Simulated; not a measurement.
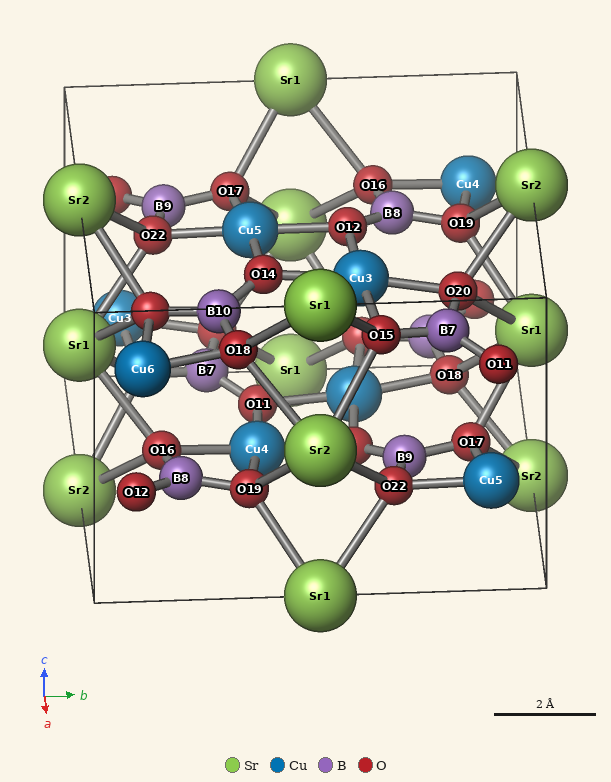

*The structure as given in the input (ball-and-stick view of the cell 2 times as large as that of the calculation, set on its symmetry axes, seen at an oblique angle; atoms are numbered from 1 in the order of the input).*

Run report: SrCu2B2O6, single-point calculation (part 1 of 2)

System: SrCu2B2O6 (I-42m, 22 atoms in the cell).
Method: DFT PBE+U, scalar-relativistic, plane waves, PAW, Ueff = 4 eV on Cu d, spin-polarised.

The structure derives from an entry of the Crystallography Open Database. Figures and captions count atoms from 1; the log counts them from 0 in places.

**The input**
```yaml
crystal:
  lattice:
    - [-4.4953, 4.4953, 3.324]
    - [4.4953, -4.4953, 3.324]
    - [4.4953, 4.4953, -3.324]
  atoms:
    - { symbol: Sr, position: [0.5, 0.0, 0.5] }
    - { symbol: Sr, position: [0.0, 0.5, 0.5] }
    - { symbol: Cu, position: [0.40292, 0.40292, 0.22908], spin: 1.0 }
    - { symbol: Cu, position: [0.59708, 0.82616, 0.0], spin: 1.0 }
    - { symbol: Cu, position: [0.17384, 0.17384, 0.77092], spin: 1.0 }
    - { symbol: Cu, position: [0.82616, 0.59708, 0.0], spin: 1.0 }
    - { symbol: B, position: [0.5336, 0.5336, 0.5892] }
    - { symbol: B, position: [0.4664, 0.0556, 0.0] }
    - { symbol: B, position: [0.9444, 0.9444, 0.4108] }
    - { symbol: B, position: [0.0556, 0.4664, 0.0] }
    - { symbol: O, position: [0.6, 0.6, 0.801] }
    - { symbol: O, position: [0.4, 0.201, 0.0] }
    - { symbol: O, position: [0.799, 0.799, 0.199] }
    - { symbol: O, position: [0.201, 0.4, 0.0] }
    - { symbol: O, position: [0.4031, 0.5849, 0.4734] }
    - { symbol: O, position: [0.4151, 0.8885, 0.8182] }
    - { symbol: O, position: [0.1115, 0.9297, 0.5266] }
    - { symbol: O, position: [0.0703, 0.5969, 0.1818] }
    - { symbol: O, position: [0.5969, 0.0703, 0.1818] }
    - { symbol: O, position: [0.5849, 0.4031, 0.4734] }
    - { symbol: O, position: [0.8885, 0.4151, 0.8182] }
    - { symbol: O, position: [0.9297, 0.1115, 0.5266] }
basis:
  ecutwfc: 420
  ecutrho_ratio: 4
kpoints:
  mp_grid: { grid: [4, 4, 4] }
hamiltonian:
  xc: pbe
  hubbard: { sites: [{ species: Cu, l: d, u_eff: 4.0 }] }
scf:
  occupations: { method: gaussian, width: 0.05 }
  lower_state_search: "off"
output:
  forces: true
  stress: true
  eigenvalues: true
  populations: true
  hubbard: { sites: [{ species: Cu, l: d }] }
magnetization:
  spin_polarized: true
checkpoint:
  read: start.run
  write: ck
  compress: false
  write_wavefunctions: false
  write_every: 100000
```

Command:
```bash
dft run input.yaml --threads 8 --pin off --max-ram 22528MiB --backend cpu --events-out ev --progress --plain --runs-dir out
```

**Output**
```
Sr: projections on atomic orbitals take those of the free atom [Ar 3d10] 4s2 4p6 5s2, of charge +0.00 (hamiltonian.pseudopotentials.projection_atoms); the dataset's partial waves leave at most 2.8e-6 of an orbital's norm unspanned inside its sphere
Cu: projections on atomic orbitals take those of the free atom [Ne] 3s2 3p6 3d10 4s1, of charge +0.00 (hamiltonian.pseudopotentials.projection_atoms); the dataset's partial waves leave at most 2.0e-6 of an orbital's norm unspanned inside its sphere
B: projections on atomic orbitals take those of the free atom [He] 2s2 2p1, of charge +0.00 (hamiltonian.pseudopotentials.projection_atoms); the dataset's partial waves leave at most 3.0e-9 of an orbital's norm unspanned inside its sphere
O: projections on atomic orbitals take those of the free atom [He] 2s2 2p4, of charge +0.00 (hamiltonian.pseudopotentials.projection_atoms); the dataset's partial waves leave at most 1.9e-8 of an orbital's norm unspanned inside its sphere
Engine: dft, aarch64-unknown-linux-gnu
Pseudopotentials: kind: paw
Pseudopotential: Sr, paw, valence charge 10, recommended cutoff 420 eV (normal), Sr.paw
Pseudopotential: Cu, paw, valence charge 19, recommended cutoff 420 eV (normal), Cu.paw
Pseudopotential: B, paw, valence charge 3, recommended cutoff 420 eV (normal), B.paw
Pseudopotential: O, paw, valence charge 6, recommended cutoff 420 eV (normal), O.paw
Functional definition: PBE
  parameter kappa = 0.804
  parameter beta = 0.06672455060314922
  exchange = pbe_x(kappa = kappa, mu = beta*pi^2/3)
  correlation = pbe_c(beta = beta)
Crystal: 22 atoms, lattice volume = 268.682 Å³
Basis set: ecut = 420 eV, 5207 PW (Γ), exchange–correlation on 96×96×96 points (8 copies of the dense FFT grid, shifted against one another)
Bands: 114, of which v1, the nominal top of the filled ones, is band 90 counted from 1 (89 counted from 0)
Symmetry: 8 space group operations
Space group: I-42m (ITA 121), of the structure as read, at distance tolerance 6.5e-5 Å
Magnetic group: BNS 121.327 (UNI 987), of the structure as read, at distance tolerance 6.5e-5 Å
k-points: 13 of 64 (time reversal used)
Non-local potential: Sr, projectors of the file, l = 0: 3, l = 1: 2, l = 2: 2
Non-local potential: Cu, projectors of the file, l = 0: 3, l = 1: 2, l = 2: 3, l = 3: 1
Non-local potential: B, projectors of the file, l = 0: 2, l = 1: 2, l = 2: 1
Non-local potential: O, projectors of the file, l = 0: 2, l = 1: 2, l = 2: 1
PAW form: soft (Blöchl's): semilocal exchange-correlation on the pseudo side does not see the compensation charge
PAW one-centre angular grid: Sr, 110 points (default); XC on 64 Gauss nodes
PAW one-centre angular grid: Cu, 590 points (default); XC on 64 Gauss nodes
PAW one-centre angular grid: B, 110 points (default); XC on 64 Gauss nodes
PAW one-centre angular grid: O, 110 points (default); XC on 64 Gauss nodes
Initial density: read from a saved state, or passed on in memory by an earlier SCF of this step, an earlier step, the calling program or the single point that the run made first
Stability of the state it starts from, as read at its close in the collinear treatment: not read negative (Ritz values of 1 − χ₀K, real part plus size of imaginary part, from 0.81 to 1.1, by its mixing steps under the symmetry group of the SCF that read it); its run was given moments
Starting moments: Σ|m| = 4 μB on 4 of 22 sites; this step starts from the density that it was given
Initial wavefunctions: pseudopotential atomic-orbital guess
Functional: x = pbe(κ = 0.804, μ = 0.2195149727645171), c = pbe(β = 0.06672455060314922)
iter 1 solved again at ethr=1.07e-6 eV; its pass at ethr=3.10e-3 eV (dr2=1.92e-3 eV) is discarded
SCF iter   1: F=—  HF=-41031.316155 eV  |F-HF|=—  |Δ(HF+E_count)|=         —  Δρ=8.15e-6 (↑7.42e-6 ↓8.15e-6)  dr2=1.75e-7  dr2_m=1.32e-8  M=4.000 μB ∫|m|=4.333 μB  β_m=0.30  ethr=1.07e-6  ⟨swp⟩=3.7  Hψ=22124  notcnv=0
eigensolver tolerance schedule: the retry pair's looser diagonalisation over-reported the residual by 10962.04 of it (diagonalisation noise at an unbounded share of the residual, at the tolerance the schedule requests for it); recorded, not acted on — ethr = c·dr2/N_el stays at c = 1.0e-1
preconditioner: auto → Resta (q_TF=auto, 2.552 Å⁻¹)  ε∞=4.7  [insulator: Δε(μ)=0.975 eV  Ē_g=14.099 eV  σ=0.050 eV  W_gap=1.00  n_scr=70 (ndim 8)  ℏωp=27.2 eV  f_vac=0.123  D(μ)=0.00/eV (n_scr^D=0)  ε∞_Penn≈4.7]
spin=Collinear: Resta preconditioning applied to the charge; magnetization (m = ρ↑ − ρ↓) channel mixes plain (no charge-response kernel on spin).
SCF iter   2: F=—  HF=-41031.316133 eV  |F-HF|=—  |Δ(HF+E_count)|=   2.17e-5  Δρ=5.85e-6 (↑4.87e-6 ↓5.85e-6)  dr2=1.11e-7  dr2_m=4.12e-9  M=4.000 μB ∫|m|=4.333 μB  β_m=0.48  ethr=9.72e-11  ⟨swp⟩=4.0  Hψ=8442  notcnv=0
SCF iter   3: F=-41031.316134 eV  HF=-41031.316134 eV  |F-HF|=2.55e-8  |Δ(HF+E_count)|=   1.16e-7  Δρ=2.53e-6 (↑2.52e-6 ↓2.53e-6)  dr2=2.02e-8  dr2_m=2.49e-10  M=4.000 μB ∫|m|=4.333 μB  ethr=5.56e-11  ⟨swp⟩=7.0  Hψ=10531  notcnv=0
SCF 1 converged in 3 iterations: F = -41031.316134 eV  dr2 = 2.02e-8
  greatest PAW one-centre occupation: 1.000 electrons in one spin orbital (limit 2), on the Cu atom at site 4 (counted from 0), in its partial waves of l = 0
SCF converged after 3 iterations
Magnetization: 4.0000 μB (92.0000 up, 88.0000 down)
Absolute magnetization: 4.2791 μB (∫|ρ↑−ρ↓|, with the PAW one-centre terms)
Spin contamination: 0.0043 ħ² per cell (⟨S²⟩ above its minimum at these occupations)
Per-site moments (μB) at R_I (Å): [(0.0037808115054707506, 1.0696399683757727), (0.0037808115054707614, 1.0696399683757727), (0.6297524395437711, 0.796444625962257), (0.6297524395437707, 0.7964446259622567), (0.6297524395437702, 0.796444625962257), (0.6297524395437698, 0.7964446259622567), (0.00048448408958717804, 0.5658866737073476), (0.00048448408958710795, 0.565886673707347), (0.00048448408958715516, 0.5658866737073474), (0.00048448408958728494, 0.565886673707347), (0.09305965505274894, 0.5658866737073476), (0.0930596550527488, 0.565886673707347), (0.09305965505274882, 0.5658866737073474), (0.09305965505274894, 0.565886673707347), (0.08457944805018687, 0.5674743577328152), (0.08457944805018708, 0.5674743577328155), (0.08457944805018695, 0.5674743577328153), (0.08457944805018704, 0.5674743577328155), (0.08457944805018704, 0.5674743577328155), (0.084579448050187, 0.5674743577328152), (0.08457944805018713, 0.5674743577328155), (0.08457944805018705, 0.5674743577328153)]
Free energy (F): -41031.316134 eV
Harris-Foulkes:  -41031.316134 eV  (|F-HF|=2.55e-8)
Internal energy: -41031.316134 eV  (E = F + TS)
E sigma→0 (E₀):  -41031.316134 eV
Fermi energy:    7.305371 eV
--- Per-component energies (eV) ---
  E_band       = -2547.847032
  E_kinetic    = 3993.509526
  E_local      = -30685.849671  (includes V_loc(G=0)·N_el)
  E_nonlocal   = 2592.188062
  E_hartree    = 13000.992974
  E_xc         = -1714.728810
  E_vxc        = -2062.619653  (∫ρ·V_xc dr)
  E_hubbard    = 2.410479  (on-site DFT+U / exact-exchange correction)
  E_vhub       = -70.008234  (the Hubbard potential's part of the band-sum identity)
  E_paw        = -14250.198340  (= ΣΔE_a)
  E_vpaw       = -2317.085089  (= ΣTr[D̂ρ^β])
  E_aug_tail   = 0.031406  (compensation charges beyond the density's cutoff)
  E_ewald      = -13969.671760
  E_smearing   = -0.000000  (= −TS)
  E_closure    = 0.000000  (closes the sum)
  Σ components = -41031.316134   (vs F -41031.316134, Δ=0.00e0)
--- Forces (eV/Å), atoms counted from 1 ---
  atom   1  Sr    -0.00000000    -0.00000000     0.00000000
  atom   2  Sr    -0.00000000     0.00000000    -0.00000000
  atom   3  Cu    -0.12748617    -0.12748617    -0.03280563
  atom   4  Cu    -0.12748617     0.12748617     0.03280563
  atom   5  Cu     0.12748617     0.12748617    -0.03280563
  atom   6  Cu     0.12748617    -0.12748617     0.03280563
  atom   7  B      0.34099568     0.34099568    -0.04290876
  atom   8  B      0.34099568    -0.34099568     0.04290876
  atom   9  B     -0.34099568    -0.34099568    -0.04290876
  atom  10  B     -0.34099568     0.34099568     0.04290876
  atom  11  O     -0.23687735    -0.23687735     0.00184867
  atom  12  O     -0.23687735     0.23687735    -0.00184867
  atom  13  O      0.23687735     0.23687735     0.00184867
  atom  14  O      0.23687735    -0.23687735    -0.00184867
  atom  15  O      0.33651955    -0.34149255     0.00764371
  atom  16  O     -0.34149255    -0.33651955    -0.00764371
  atom  17  O     -0.33651955     0.34149255     0.00764371
  atom  18  O      0.34149255     0.33651955    -0.00764371
  atom  19  O      0.33651955     0.34149255    -0.00764371
  atom  20  O     -0.34149255     0.33651955     0.00764371
  atom  21  O     -0.33651955    -0.34149255    -0.00764371
  atom  22  O      0.34149255    -0.33651955     0.00764371
  max |Σ_I F_I| component: 5.55e-17 eV/Å
--- Stress (GPa, compression-positive) ---
        5.819070       0.000000      -0.000000
        0.000000       5.819070      -0.000000
       -0.000000      -0.000000       2.811603
  P = ⅓ Tr σ = 4.8166 GPa (48.166 kbar)
--- Band table (eV; the first three rows and the last of 26) ---
  k-point 0 ↑: bands = ["-105.7870", "-105.7870", "-105.7866", "-105.7866", "-63.5438", "-63.5436", "-63.5374", "-63.5374", "-63.4880", "-63.4880", "-63.4873", "-63.4872", "-62.4071", "-62.4066", "-62.4064", "-62.4064", "-26.5649", "-26.4547", "-13.4239", "-13.0152", "-13.0141", "-13.0141", "-12.2252", "-12.0370", "-11.9286", "-11.9286", "-11.7689", "-11.6205", "-11.6205", "-11.1763", "-8.7783", "-8.4964", "-8.4964", "-8.3176", "-8.3176", "-8.1789", "-1.5366", "-1.0321", "-0.4786", "-0.4786", "-0.2169", "-0.1428", "-0.0139", "-0.0139", "0.4108", "0.6210", "0.8917", "0.8917", "1.0174", "1.1022", "1.1475", "1.1475", "1.9374", "2.0023", "2.0887", "2.0887", "2.2565", "2.2758", "2.2758", "2.4345", "2.4894", "2.4894", "2.4894", "2.5397", "2.6744", "2.8270", "3.0984", "3.1425", "3.1425", "3.2261", "3.2261", "3.6340", "3.6455", "3.6455", "3.8775", "3.9278", "4.0380", "4.2019", "4.2472", "4.4175", "4.5194", "4.5424", "4.5424", "4.9433", "4.9433", "5.1774", "5.1774", "5.3302", "5.7898", "6.0002", "6.0002", "6.7774", "9.7970", "11.5944", "12.1091", "12.3786", "13.1166", "13.1166", "13.3129", "13.4751", "13.7596", "13.7596", "13.8959", "14.4762", "14.4859", "14.4859", "14.5851", "14.5851", "14.8325", "15.5417", "15.5774", "15.5800", "15.6370", "15.6370"]
```

Time and hardware: the run behind this (22 atoms in its input, 3 SCF iterations) took 14 s of wall time on 8 threads of Arm Neoverse V1, with a peak memory of 1.8 GiB. The host was shared, so the time is rough. The program was a development build.
